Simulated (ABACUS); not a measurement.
Run report: Ge, single-point calculation at one volume of an equation of state (part 1 of 2)

- system: Ge (I4₁/amd, 2 atoms in the cell)
- method: Kohn-Sham DFT of a periodic cell, revTPSS, SG15 ONCV 1.2 PBE, no spin polarisation (ABACUS 3.10.1)

The structure derives from a Materials Project entry. It belongs to a series of runs on one base structure; here: volume scaled by 0.98.

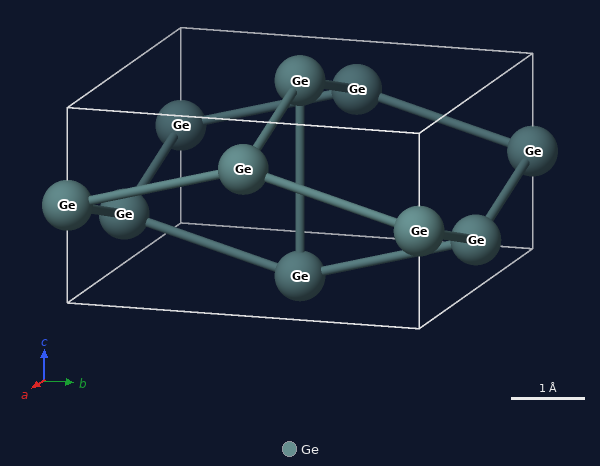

*The structure (ball-and-stick view of the cell 2 times as large as that of the calculation, set on its symmetry axes, seen slightly off an axis).*

Near neighbours in the crystal (not all of them lie inside the picture): Ge has 6 Ge at 2.65 to 2.78 Å.

**Input**
```
INPUT_PARAMETERS
suffix              Ge
calculation         scf
basis_type          pw
pseudo_dir          ./
symmetry            1
dft_functional      MGGA_X_REVTPSS+MGGA_C_REVTPSS
ecutwfc             91
pseudo_rcut         10
nspin               1
nbands              18
ks_solver           dav
smearing_method     fd
smearing_sigma      0.00367493
scf_thr             1e-08
scf_nmax            100
mixing_type         broyden
mixing_beta         0.7
cal_force           1
cal_stress          1
mixing_tau          1
kpar                4
```

**File STRU**
```
ATOMIC_SPECIES
Ge 72.6300 Ge_ONCV_PBE-1.2.upf

LATTICE_CONSTANT
7.3201685689

LATTICE_VECTORS
-0.6601525502 0.6601525502 0.3583255794
0.6601525502 -0.6601525502 0.3583255794
0.6601525502 0.6601525502 -0.3583255794

ATOMIC_POSITIONS
Cartesian

Ge
0.0
2
0.0000000000 0.0000000000 0.3583255794 1 1 1
0.6601525502 0.0000000000 0.1791627897 1 1 1
```

**File KPT**
```
K_POINTS
0
Gamma
7 7 7 0 0 0
```

Launched with:
```bash
OMP_NUM_THREADS=1 mpirun -np 4 abacus > log
```

**Log**
```
ABACUS v3.10.1

               Atomic-orbital Based Ab-initio Computation at UStc

 ------------------------------------------------------------------------------------

 READING GENERAL INFORMATION
                           global_out_dir = OUT.Ge/
                           global_in_card = INPUT
                               pseudo_dir = ./
                              orbital_dir =
                                    DSIZE = 4
                                    GSIZE = 1

 READING UNITCELL INFORMATION
                                    ntype = 1
                  lattice constant (Bohr) = 7.32017
              lattice constant (Angstrom) = 3.87366

 READING ATOM TYPE 1
                               atom label = Ge
                      L=0, number of zeta = 1
                      L=1, number of zeta = 1
                      L=2, number of zeta = 1
             number of atom for this type = 2

                        TOTAL ATOM NUMBER = 2
CARTESIAN COORDINATES ( UNIT =       7.320168568900 Bohr ).
    atom                   x                   y                   z     mag                  vx                  vy                  vz
tauc_Ge1            0.0000000000        0.0000000000        0.3583255794  0.0000        0.0000000000        0.0000000000        0.0000000000
tauc_Ge2            0.6601525502       -0.0000000000        0.1791627897  0.0000        0.0000000000        0.0000000000        0.0000000000

                          Volume (Bohr^3) = 245.013
                             Volume (A^3) = 36.3072

 Lattice vectors: (Cartesian coordinate: in unit of a_0)
            -0.660153           +0.660153           +0.358326
            +0.660153           -0.660153           +0.358326
            +0.660153           +0.660153           -0.358326
 Reciprocal vectors: (Cartesian coordinate: in unit of 2 pi/a_0)
                   +0           +0.757401            +1.39538
            +0.757401                  +0            +1.39538
            +0.757401           +0.757401                  +0
 The esolver type has been set to : ksdft_pw

                PAO radial cut off (Bohr) = 10

 Read in pseudopotential file is Ge_ONCV_PBE-1.2.upf
                     pseudopotential type = NC
          exchange-correlation functional = PBE
                 nonlocal core correction = 0
                        valence electrons = 14
                                     lmax = 2
                           number of zeta = 0
                     number of projectors = 6
                           L of projector = 0
                           L of projector = 0
                           L of projector = 1
                           L of projector = 1
                           L of projector = 2
                           L of projector = 2
 XC functional updated to : MGGA_X_REVTPSS+MGGA_C_REVTPSS
          exchange-correlation functional = MGGA_X_REVTPSS+MGGA_C_REVTPSS
     initial pseudo atomic orbital number = 0

 SETUP THE ELECTRONS NUMBER
            electron number of element Ge = 14
      total electron number of element Ge = 28
            AUTOSET number of electrons:  = 28
                           occupied bands = 14
                                   NBANDS = 18
                                   NLOCAL = 18

%%%%%%%%%%%%%%%%%%%%%%%%%%%%%%%%%%%%%%%%%%%%%%%%%%%%%%%%%%%%%%%%%%%%%%%%%%%%%%%%%%%%%%%%%%%%%%%%%%%%%%%%%%
 Warning: the number of valence electrons in pseudopotential > 4 for Ge: [Ar] 3d10 4s2 4p2
 Pseudopotentials with additional electrons can yield (more) accurate outcomes, but may be less efficient.
 If you're confident that your chosen pseudopotential is appropriate, you can safely ignore this warning.
%%%%%%%%%%%%%%%%%%%%%%%%%%%%%%%%%%%%%%%%%%%%%%%%%%%%%%%%%%%%%%%%%%%%%%%%%%%%%%%%%%%%%%%%%%%%%%%%%%%%%%%%%%

 SETUP THE PLANE WAVE BASIS
 energy cutoff for charge/potential (unit:Ry) = 364
            fft grid for charge/potential = [ 45, 45, 45 ]
                        fft grid division = [ 1, 1, 1 ]
        big fft grid for charge/potential = [ 45, 45, 45 ]
                                     nbxx = 91125
                                     nrxx = 91125

 SETUP PLANE WAVES FOR CHARGE/POTENTIAL
                    number of plane waves = 28719
                         number of sticks = 1035

 PARALLEL PW FOR CHARGE/POTENTIAL
     PROC   COLUMNS(POT)             PW
        1           1035          28719
 --------------- sum -------------------
        1           1035          28719
                            number of |g| = 1660
                                  max |g| = 493.738
                                  min |g| = 0

----------- Double Check Mixing Parameters Begin ------------
mixing_type: broyden
mixing_beta: 0.7
mixing_gg0: 1
mixing_gg0_min: 0.1
mixing_ndim: 8
----------- Double Check Mixing Parameters End ------------

 LATTICE VECTORS: (CARTESIAN COORDINATE: IN UNIT OF A0)
            -0.660153           +0.660153           +0.358326
            +0.660153           -0.660153           +0.358326
            +0.660153           +0.660153           -0.358326
                       right hand lattice = 1
                                   NORM_A = 1
                                   NORM_B = 1
                                   NORM_C = 1
                           ALPHA (DEGREE) = 97.377
                           BETA  (DEGREE) = 97.377
                           GAMMA (DEGREE) = 138.005

 The lattice vectors have been changed (STRU_SIMPLE.cif)

(for optimal symmetric configuration:)
                             BRAVAIS TYPE = 6
                     BRAVAIS LATTICE NAME = 06. Tetrogonal I (body-centered)
                                    ibrav = 6
                                    IBRAV = 6
                                  BRAVAIS = BODY CENTERED TETROGONAL CELL
                       LATTICE CONSTANT A = 1.32031
                                C/A RATIO = 0.542792
Original cell was already a primitive cell.
                        ROTATION MATRICES = 16
              PURE POINT GROUP OPERATIONS = 8
                   SPACE GROUP OPERATIONS = 16
                                       C2 = 3
                                       C3 = 0
                                       C4 = 0
                                       C6 = 0
                                       S1 = 2
                                       S3 = 0
                                       S4 = 2
                                       S6 = 0
                              POINT GROUP = D_2d
               POINT GROUP IN SPACE GROUP = D_4h

 SETUP K-POINTS
                                    nspin = 1
                   Input type of k points = Monkhorst-Pack(Gamma)
                                   nkstot = 343
                       right hand lattice = 1
(for reciprocal lattice: )
                             BRAVAIS TYPE = 6
                     BRAVAIS LATTICE NAME = 06. Tetrogonal I (body-centered)
                                    ibrav = 6
                       right hand lattice = 1
(for k-lattice: )
                             BRAVAIS TYPE = 6
                     BRAVAIS LATTICE NAME = 06. Tetrogonal I (body-centered)
                                    ibrav = 6
                       right hand lattice = 1
                        ROTATION MATRICES = 16
                               nkstot_ibz = 40
K-POINTS REDUCTION ACCORDING TO SYMMETRY
     IBZ    DIRECT_X    DIRECT_Y    DIRECT_Z  WEIGHT  ibz2bz
       1  0.00000000  0.00000000  0.00000000  0.0029       0
       2 -0.14285714  0.00000000  0.14285714  0.0233       1
       3 -0.28571429  0.00000000  0.28571429  0.0233       2
       4 -0.42857143  0.00000000  0.42857143  0.0233       3
       5 -0.14285714 -0.14285714  0.28571429  0.0233       8
       6 -0.14285714 -0.28571429  0.42857143  0.0466       9
       7  0.42857143  0.14285714  0.42857143  0.0466      10
       8 -0.14285714  0.42857143 -0.28571429  0.0466      11
       9 -0.14285714  0.28571429 -0.14285714  0.0466      12
      10 -0.14285714  0.14285714  0.00000000  0.0117      13
      11  0.28571429  0.28571429  0.42857143  0.0233      16
      12  0.42857143  0.28571429  0.28571429  0.0466      17
      13 -0.28571429  0.42857143 -0.14285714  0.0466      18
      14 -0.28571429  0.28571429  0.00000000  0.0117      19
      15  0.42857143  0.42857143  0.14285714  0.0233      24
      16 -0.42857143  0.42857143  0.00000000  0.0117      25
      17 -0.14285714 -0.14285714  0.42857143  0.0233      57
      18  0.42857143  0.14285714  0.28571429  0.0466      58
      19 -0.14285714  0.14285714  0.14285714  0.0117      62
      20  0.28571429  0.28571429  0.28571429  0.0233      65
      21  0.42857143  0.28571429  0.14285714  0.0233      66
      22 -0.28571429  0.28571429  0.14285714  0.0233      68
      23 -0.28571429  0.14285714  0.28571429  0.0233      69
      24 -0.42857143  0.42857143  0.14285714  0.0233      74
      25 -0.42857143  0.28571429  0.28571429  0.0466      75
      26 -0.42857143  0.14285714  0.42857143  0.0233      76
      27  0.42857143  0.42857143  0.28571429  0.0233      81
      28  0.42857143  0.28571429  0.42857143  0.0466      82
      29  0.42857143  0.14285714 -0.42857143  0.0233      83
      30  0.28571429  0.28571429 -0.42857143  0.0233      89
[... 10 further k points ...]

                               nkstot now = 40
[... K-POINTS DIRECT COORDINATES: 40 rows ...]

           k-point number in this process = 10
       minimum distributed K point number = 10
[... stars of the k points ...]

[... K-POINTS CARTESIAN COORDINATES: 10 rows ...]

[... K-POINTS DIRECT COORDINATES: 10 rows ...]

 SETUP PLANE WAVES FOR WAVE FUNCTIONS
     energy cutoff for wavefunc (unit:Ry) = 91
              fft grid for wave functions = [ 45, 45, 45 ]
                    number of plane waves = 4805
                         number of sticks = 315

 PARALLEL PW FOR WAVE FUNCTIONS
     PROC   COLUMNS(POT)             PW
        1            315           4805
 --------------- sum -------------------
        1            315           4805

 SETUP NONLOCAL PSEUDOPOTENTIALS IN PLANE WAVE BASIS
 Ge non-local projectors:
 projector 1 L=0
 projector 2 L=0
 projector 3 L=1
 projector 4 L=1
 projector 5 L=2
 projector 6 L=2
      TOTAL NUMBER OF NONLOCAL PROJECTORS = 36

 Init Non-Local PseudoPotential table :
 Init Non-Local-Pseudopotential done.

                                     npwx = 3603

 -------------------------------------------
 SELF-CONSISTENT
 -------------------------------------------
                                 init_chg = atomic

 PW ALGORITHM --------------- ION=   1  ELEC=   1--------------------------------
 Notice: Threshold on eigenvalues was too large.
 hsover_error=0.28 > DRHO=0.0472263
 Origin diag ethr = 0.01
 New diag ethr = 0.000168665

 Density error is 0.0470728404558
                          Error Threshold = 0.000168665307238
----------------------------------------------------------
     Energy           Rydberg                 eV
----------------------------------------------------------
 E_KohnSham     -282.2257505329      -3839.8783295735
 E_Harris       -281.2552151598      -3826.6735183892
 E_Fermi        1.0575892364         14.3892397590
----------------------------------------------------------

 PW ALGORITHM --------------- ION=   1  ELEC=   2--------------------------------

 Density error is 0.00714694179863
                          Error Threshold = 0.000168117287342
```
